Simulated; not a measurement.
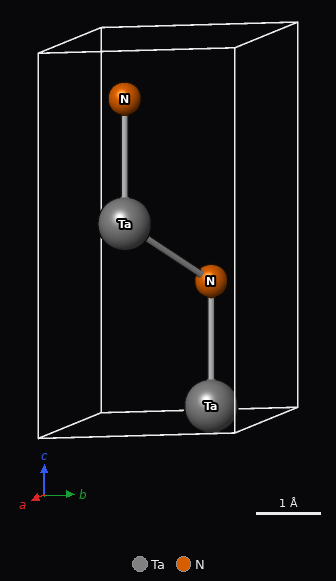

Normal modes of solid TaN, space group P6₃mc (No. 186), at the zone centre. Style: ball-and-stick. Shown: the cell of the calculation, slightly off an axis.

Level of theory: DFT PBE, scalar-relativistic, plane waves, PAW. (plane-wave cutoff 420 eV; k-point mesh 18 × 18 × 8; occupations fermi dirac; smearing width 0.15 eV; no spin polarisation)

The frequencies depend somewhat on the k-mesh and the smearing.

Q: Which optical modes does it have, at what frequencies, and is it stable there?

A: The calculation's cell holds 4 atoms, so there are 9 optical modes, in 6 levels. The optical modes span 2E₂ + 2B₁ + E₁ + A₁. No level is unstable.

```
level  symmetry  frequency (cm⁻¹)                    activity
    1        E₂                85                Raman-active
    2        B₁               169                      silent
    3        E₂               352                Raman-active
    4        E₁               468  infrared- and Raman-active
    5        B₁               558                      silent
    6        A₁               637  infrared- and Raman-active
```

In this calculation the crystal has no gap, so free carriers would screen its infrared response.

The displacement patterns (one member of each degenerate set):

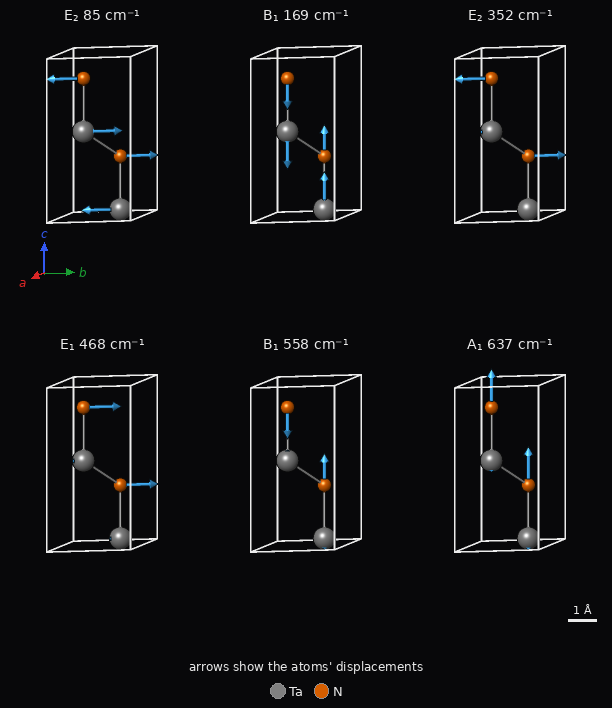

Timing: a run of the PBE phonon calculation behind this took 12 min (wall time) on one thread of Intel Xeon Platinum 8375C (Ice Lake), with a peak memory of 2.2 GiB. The command was `dft run input.yaml --threads 1 --pin off --max-ram 3072MiB --backend cpu --events-out ev --progress --plain --runs-dir out`. The host was shared with other jobs. The program was a development build.
